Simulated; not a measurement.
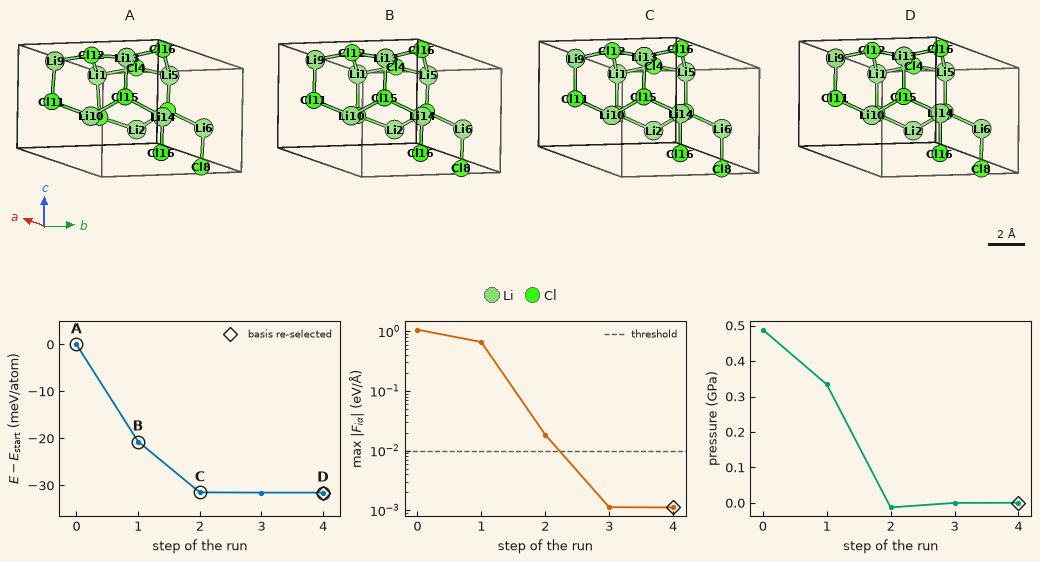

Frames of a relaxation of solid LiCl (built on the database structure type), marked on the history of the run. A ball-and-stick model of the cell of the calculation, seen from a free direction.

Case: shaken.

Level of theory: DFT, PBEsol, plane waves, PAW.

Input file:
```yaml
crystal:
  lattice:
    - [7.7782382676, -0.1235928362, -0.0958654112]
    - [-3.9961536698, 6.8692371622, 0.0653440013]
    - [-0.0762777789, 0.0159969268, 6.0873268561]
  atoms:
    - { symbol: Li, position: [0.3084301694, 0.1443260369, 0.8884349615] }
    - { symbol: Li, position: [0.1756291831, 0.3527430441, 0.3929049037] }
    - { symbol: Cl, position: [0.3189145887, 0.1738777185, 0.4799987158] }
    - { symbol: Cl, position: [0.1755593931, 0.3436046192, 0.9903572586] }
    - { symbol: Li, position: [0.3205577037, 0.6703690828, 0.859956899] }
    - { symbol: Li, position: [0.1640019407, 0.8245992428, 0.3884309667] }
    - { symbol: Cl, position: [0.3217444099, 0.6598209968, 0.5195461221] }
    - { symbol: Cl, position: [0.1687485149, 0.8146537393, 1.0111216776] }
    - { symbol: Li, position: [0.8526813564, 0.1719346219, 0.8747071147] }
    - { symbol: Li, position: [0.6811178316, 0.330575158, 0.3829133797] }
    - { symbol: Cl, position: [0.832880144, 0.1427174987, 0.4893427657] }
    - { symbol: Cl, position: [0.6554890857, 0.3143319133, 0.9798000956] }
    - { symbol: Li, position: [0.8410693726, 0.6780231305, 0.8881254961] }
    - { symbol: Li, position: [0.6618172721, 0.8327528229, 0.3557943255] }
    - { symbol: Cl, position: [0.8356962712, 0.6680589712, 0.5093345526] }
    - { symbol: Cl, position: [0.6835393574, 0.8402796494, 1.0045146031] }
kpoints:
  mp_grid: { grid: [6, 6, 4] }
hamiltonian:
  xc: pbesol
scf:
  occupations: { method: fermi_dirac, width: 0.05 }
relax:
  f_tol: 0.01
  cell: {}
  max_steps: 120
```

**What happens along the run?**

The atom that moves furthest relative to the cell is Cl3 (0.19 Å along [2 −1 2]). By element the largest moves are Cl 0.19 Å, Li 0.18 Å. The drawn cell changes as follows: a 7.780 → 7.766 Å (−0.2 %), b 7.947 → 7.773 Å (−2.2 %), c 6.088 → 6.170 Å (+1.3 %), α 89.0° → 90.0°, β 91.4° → 90.0°, γ 121.1° → 120.0°; the volume changes by +0.1 %. Among the contacts that change: Li5–Cl7 2.076 → 2.362 Å, Li14–Cl16 2.147 → 2.362 Å, Li5–Cl16 2.559 → 2.356 Å, Cl12–Li13 2.535 → 2.356 Å. Bond angles that change, for instance: Li2–Cl3–Li6 123.1° → 111.2°, Cl4–Li1–Cl8 122.4° → 111.2°, Cl7–Li14–Cl16 118.5° → 108.0°. The space group (tolerance 0.01 Å) goes from P1 (No. 1) to P6_3mc (No. 186). After 3 accepted moves (4 points after the start) the energy has fallen by 31.5 meV per atom. Largest force component: 1.1 eV/Å at the start, 0.0011 eV/Å at the end. The pressure goes from 0.49 to 0.00 GPa. The SCF was repeated once at an unchanged geometry on a basis and grid sized afresh for the cell, which shifted the energy by less than 0.05 meV per atom at most. Energy changes below include the shifts from bases selected anew. From step 0 to 1: Cl3 moves most (0.14 Å), volume −0.5 %, energy −20.7 meV per atom. From step 1 to 2: Li5 moves most (0.16 Å), volume +0.6 %, energy −10.8 meV per atom. From step 2 to 4: energy −0.1 meV per atom.

Time and hardware: the PBEsol relaxation behind this (16 atoms in its input) took 2.5 min (wall time) on one NVIDIA H100 GPU, with 2 threads of AMD EPYC 7R13 (Zen 3). The host was shared, so the time is rough. The program was a development build.
